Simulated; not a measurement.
# What a change does: single-point calculation on Ge

System: Ge (Ibca, 8 atoms in the cell).
Method of the first run: DFT PBEsol, scalar-relativistic, plane waves, PAW, no spin polarisation.

The structure derives from a Materials Project entry. Text and figures count atoms from 1; the logs count them from 0 in places.

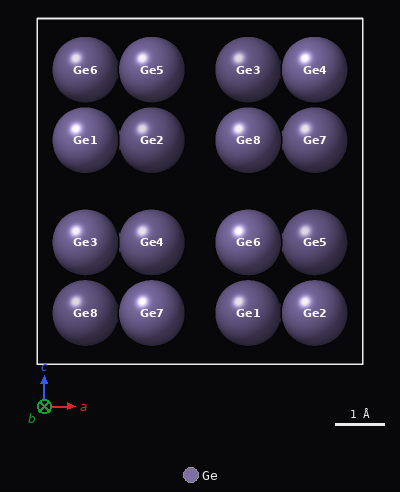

Fig. 1: The structure (spheres-only view of the cell 2 times as large as that of the calculation, set on its symmetry axes, along the b axis; atoms are numbered from 1 in the order of the input). An atom can appear more than once, as a periodic image.

Input file, the first run:
```yaml
crystal:
  lattice:
    - [-3.3655732048, 3.5737529906, 3.4696630977]
    - [3.3655732048, -3.5737529906, 3.4696630977]
    - [3.3655732048, 3.5737529906, -3.4696630977]
  atoms:
    - { symbol: Ge, position: [0.5, 0.0, 0.7958385091] }
    - { symbol: Ge, position: [0.7958385091, 0.5, 0.0] }
    - { symbol: Ge, position: [0.0, 0.7958385091, 0.5] }
    - { symbol: Ge, position: [0.7041614909, 0.7041614909, 0.7041614909] }
    - { symbol: Ge, position: [0.5, 0.0, 0.2041614909] }
    - { symbol: Ge, position: [0.2041614909, 0.5, 0.0] }
    - { symbol: Ge, position: [0.0, 0.2041614909, 0.5] }
    - { symbol: Ge, position: [0.2958385091, 0.2958385091, 0.2958385091] }
basis:
  ecutwfc: 420
kpoints:
  mp_grid: { grid: [8, 8, 8] }
hamiltonian:
  xc: pbesol
scf:
  occupations: { method: gaussian, width: 0.15 }
output:
  forces: true
  stress: true
  eigenvalues: true
  write_density: true
  write_potential: true
  elf: true
  volumetric_format: npy
```

Launched with:
```bash
dft run input.yaml --threads 2 --pin off --max-ram 5120MiB --backend cpu --events-out ev --progress --plain --runs-dir out
```

Hardware: 2 threads of Intel Xeon @ 2.50GHz (Skylake/Cascade Lake), 16 GiB of memory available, shared host.

Output, shortened to warnings, some set-up lines, iterations and results (the first run):
```
Basis set: ecut = 420 eV, 3247 PW (Γ), exchange–correlation on 90×90×90 points (8 copies of the dense FFT grid, shifted against one another)
Symmetry: 8 space group operations
k-points: 95 of 512
Initial density: superposition of atomic densities (neutral atoms: chi_scale 0, normalization atom), corrected by the library's trained network
[...]
SCF iter   1: F=—  HF=-34026.967212 eV  |F-HF|=—  |Δ(HF+E_count)|=         —  Δρ=2.11e-3  dr2=6.04e-3  ethr=1.77e-3  ⟨swp⟩=5.4  Hψ=22483  notcnv=0
SCF iter   2: F=—  HF=-34026.961521 eV  |F-HF|=—  |Δ(HF+E_count)|=   5.69e-3  Δρ=1.50e-3  dr2=3.02e-3  ethr=5.40e-6  ⟨swp⟩=2.4  Hψ=12836  notcnv=0
SCF iter   3: F=—  HF=-34026.961906 eV  |F-HF|=—  |Δ(HF+E_count)|=   3.85e-4  Δρ=9.10e-4  dr2=5.28e-4  ethr=2.69e-6  ⟨swp⟩=2.0  Hψ=11350  notcnv=0
SCF iter   4: F=—  HF=-34026.961013 eV  |F-HF|=—  |Δ(HF+E_count)|=   8.93e-4  Δρ=3.19e-4  dr2=1.01e-4  ethr=4.72e-7  ⟨swp⟩=2.0  Hψ=11345  notcnv=0
SCF iter   5: F=—  HF=-34026.960998 eV  |F-HF|=—  |Δ(HF+E_count)|=   1.51e-5  Δρ=1.71e-4  dr2=2.23e-5  ethr=9.02e-8  ⟨swp⟩=2.0  Hψ=11344  notcnv=0
SCF iter   6: F=—  HF=-34026.961026 eV  |F-HF|=—  |Δ(HF+E_count)|=   2.83e-5  Δρ=2.21e-5  dr2=5.25e-7  ethr=1.99e-8  ⟨swp⟩=2.0  Hψ=9825  notcnv=0
SCF iter   7: F=-34026.961026 eV  HF=-34026.961026 eV  |F-HF|=8.30e-8  |Δ(HF+E_count)|=   1.84e-7  Δρ=7.51e-6  dr2=4.53e-8  ethr=8.93e-11  ⟨swp⟩=10.9  Hψ=49889  notcnv=0
SCF 1 converged in 7 iterations: F = -34026.961026 eV  dr2 = 4.53e-8
SCF converged after 7 iterations
Free energy (F): -34026.961026 eV
Harris-Foulkes:  -34026.961026 eV  (|F-HF|=8.30e-8)
Internal energy: -34026.944410 eV  (E = F + TS)
E sigma→0 (E₀):  -34026.952718 eV
Entropy (-TS):   -0.016615 eV (-2.077 meV/atom)
Fermi energy:    9.410064 eV
--- Per-component energies (eV) ---
  E_band       = -1095.788774
  E_kinetic    = 891.111432
  E_local      = -18703.563015  (includes V_loc(G=0)·N_el)
  E_nonlocal   = 3356.653435
  E_hartree    = 8187.801907
  E_xc         = -600.066307
  E_vxc        = -518.140943  (∫ρ·V_xc dr)
  E_paw        = -15828.174111  (= ΣΔE_a)
  E_vpaw       = -2497.485273  (= ΣTr[D̂ρ^β])
  E_aug_tail   = 0.002365  (compensation charges beyond the density's cutoff)
  E_ewald      = -11338.053607
  E_core_change = 7.343490  (= ΣΔE_core)
  E_smearing   = -0.016615  (= −TS)
  E_closure    = -0.000000  (closes the sum)
  Σ components = -34026.961026   (vs F -34026.961026, Δ=0.00e0)
--- Forces (eV/Å), atoms counted from 1 ---
  atom   1  Ge     0.05802225    -0.21602803    -0.13454574
  atom   2  Ge    -0.05802225    -0.21602803     0.13454574
  atom   3  Ge     0.05802225     0.21602803     0.13454574
  atom   4  Ge    -0.05802225     0.21602803    -0.13454574
  atom   5  Ge    -0.05802225     0.21602803     0.13454574
  atom   6  Ge     0.05802225     0.21602803    -0.13454574
  atom   7  Ge    -0.05802225    -0.21602803    -0.13454574
  atom   8  Ge     0.05802225    -0.21602803     0.13454574
  max |Σ_I F_I| component: 8.33e-17 eV/Å
--- Stress (GPa, compression-positive) ---
        3.353832       0.000000       0.000000
        0.000000      -2.995451       0.000000
        0.000000       0.000000       0.275380
  P = ⅓ Tr σ = 0.2113 GPa (2.113 kbar)
```

The input of the second run differs as follows (lines with − go, lines with + come):
```diff
+  symmetry: { detect: false }
+  dispersion: d3bj
-  write_density: true
-  write_potential: true
-  elf: true
-  volumetric_format: npy
```

Predict how the results change.

The total energies belong to different models, so their difference says nothing on which is more stable or more accurate. The pressure goes from 0.21 to −2.03 GPa. The dispersion correction adds attraction between all atoms, which pulls the cell inwards and lowers the pressure. The number of SCF iterations is the same. The irreducible k-points go from 95 to 260. On the same kind of shared host the second run took about 3.1 times as long.

Output, shortened to warnings, some set-up lines, iterations and results (the second run):
```
Basis set: ecut = 420 eV, 3247 PW (Γ), exchange–correlation on 90×90×90 points (8 copies of the dense FFT grid, shifted against one another)
Symmetry: 1 space group operations
k-points: 260 of 512 (time reversal used)
Initial density: superposition of atomic densities (neutral atoms: chi_scale 0, normalization atom), corrected by the library's trained network
[...]
SCF iter   1: F=—  HF=-34029.324308 eV  |F-HF|=—  |Δ(HF+E_count)|=         —  Δρ=2.11e-3  dr2=6.05e-3  ethr=1.77e-3  ⟨swp⟩=5.4  Hψ=61655  notcnv=0
SCF iter   2: F=—  HF=-34029.318622 eV  |F-HF|=—  |Δ(HF+E_count)|=   5.69e-3  Δρ=1.50e-3  dr2=3.02e-3  ethr=5.40e-6  ⟨swp⟩=2.2  Hψ=35108  notcnv=0
SCF iter   3: F=—  HF=-34029.319001 eV  |F-HF|=—  |Δ(HF+E_count)|=   3.79e-4  Δρ=9.05e-4  dr2=5.24e-4  ethr=2.69e-6  ⟨swp⟩=2.0  Hψ=31054  notcnv=0
SCF iter   4: F=—  HF=-34029.318116 eV  |F-HF|=—  |Δ(HF+E_count)|=   8.85e-4  Δρ=3.14e-4  dr2=9.92e-5  ethr=4.68e-7  ⟨swp⟩=2.0  Hψ=31043  notcnv=0
SCF iter   5: F=—  HF=-34029.318136 eV  |F-HF|=—  |Δ(HF+E_count)|=   2.08e-5  Δρ=1.70e-4  dr2=2.22e-5  ethr=8.86e-8  ⟨swp⟩=2.0  Hψ=31040  notcnv=0
SCF iter   6: F=—  HF=-34029.318126 eV  |F-HF|=—  |Δ(HF+E_count)|=   1.06e-5  Δρ=2.24e-5  dr2=5.32e-7  ethr=1.98e-8  ⟨swp⟩=2.0  Hψ=26880  notcnv=0
SCF iter   7: F=-34029.318125 eV  HF=-34029.318126 eV  |F-HF|=8.00e-8  |Δ(HF+E_count)|=   1.97e-7  Δρ=7.40e-6  dr2=4.41e-8  ethr=8.93e-11  ⟨swp⟩=7.7  Hψ=74522  notcnv=0
SCF 1 converged in 7 iterations: F = -34029.318125 eV  dr2 = 4.41e-8
SCF converged after 7 iterations
Free energy (F): -34029.318125 eV
Harris-Foulkes:  -34029.318126 eV  (|F-HF|=8.00e-8)
Internal energy: -34029.301510 eV  (E = F + TS)
E sigma→0 (E₀):  -34029.309818 eV
Entropy (-TS):   -0.016615 eV (-2.077 meV/atom)
Fermi energy:    9.410064 eV
--- Per-component energies (eV) ---
  E_band       = -1095.789185
  E_kinetic    = 891.111392
  E_local      = -18703.563344  (includes V_loc(G=0)·N_el)
  E_nonlocal   = 3356.653379
  E_hartree    = 8187.802187
  E_xc         = -600.066299
  E_vxc        = -518.140931  (∫ρ·V_xc dr)
  E_paw        = -15828.173975  (= ΣΔE_a)
  E_vpaw       = -2497.485241  (= ΣTr[D̂ρ^β])
  E_aug_tail   = 0.002365  (compensation charges beyond the density's cutoff)
  E_ewald      = -11338.053607
  E_disp       = -2.357100  (pairwise vdW)
  E_core_change = 7.343490  (= ΣΔE_core)
  E_smearing   = -0.016615  (= −TS)
  E_closure    = 0.000000  (closes the sum)
  Σ components = -34029.318125   (vs F -34029.318125, Δ=0.00e0)
--- Forces (eV/Å), atoms counted from 1 ---
  atom   1  Ge     0.05994598    -0.21241353    -0.13605458
  atom   2  Ge    -0.05994619    -0.21241356     0.13605467
  atom   3  Ge     0.05994621     0.21241355     0.13605462
  atom   4  Ge    -0.05994602     0.21241357    -0.13605457
  atom   5  Ge    -0.05994621     0.21241359     0.13605460
  atom   6  Ge     0.05994594     0.21241358    -0.13605458
  atom   7  Ge    -0.05994601    -0.21241348    -0.13605465
  atom   8  Ge     0.05994617    -0.21241354     0.13605459
  max |Σ_I F_I| component: 1.66e-7 eV/Å
--- Stress (GPa, compression-positive) ---
        1.107209      -0.000000       0.000000
       -0.000000      -5.228345       0.000000
        0.000000       0.000000      -1.964938
  P = ⅓ Tr σ = -2.0287 GPa (-20.287 kbar)
```

The two runs side by side:

| quantity | the first run | the second run |
| --- | --- | --- |
| outcome | converged | converged |
| free energy per atom (eV) | −4253.3701 | −4253.6648 |
| energy per atom, smearing taken to zero (eV) | −4253.3691 | −4253.6637 |
| gap on the mesh (eV) | 0.00 | 0.00 |
| pressure (GPa) | 0.21 | −2.03 |
| largest force (eV/Å) | 0.261 | 0.259 |
| SCF iterations | 7 | 7 |
| irreducible k-points | 95 | 260 |
| plane waves at Γ | 3247 | 3247 |
| wall time (shared host) | 42 s | 2.1 min |
